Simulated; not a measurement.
Calculation on a (110) slab cut from TiO₂ (I4_1/amd), unrelaxed, ended by TiO₂ planes, 27 atoms in the cell; a = 5.33 Å, b = 5.47 Å, c = 25.67 Å, α = 90.00°, β = 90.00°, γ = 119.19°.

Method: DFT PBEsol, scalar-relativistic, plane waves, PAW, no spin polarisation, 6×6×1 k mesh, Gaussian smearing of 0.05 eV.

What does the potential across the slab give for the band edges against vacuum?

From the vacuum level at the right face the ionisation potential is 5.08 eV and the electron affinity 3.62 eV; the left face gives the same. The slab's gap, their difference before rounding, is 1.46 eV. The two vacuum levels agree, so the slab has no net dipole along its normal. The outermost atoms are 10.7 Å apart, which leaves 15.0 Å of vacuum in a cell 25.7 Å high.

The atoms aren't at rest in this cell (largest force 4.8 eV/Å), so the relaxed material can differ.

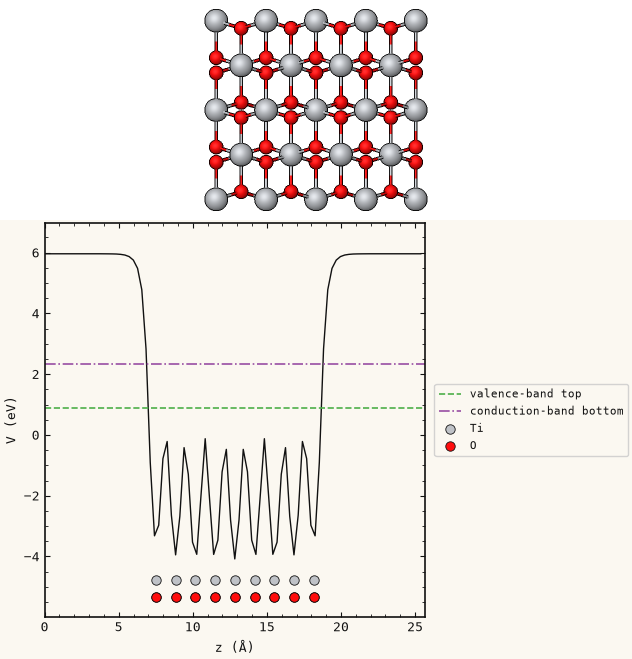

Plane-averaged electrostatic potential energy of an electron across the slab; circles at the bottom mark the heights of the atoms. The structure is drawn too.

The PBEsol single point behind this (27 atoms in its input) took 1.7 min on 4 threads of Arm Neoverse V1, with a peak memory of 2.6 GiB. The command was `dft run input.yaml --threads 4 --pin off --max-ram 10240MiB --backend cpu --events-out ev --progress --plain --runs-dir out`. The host was shared with other jobs. The program was a development build.
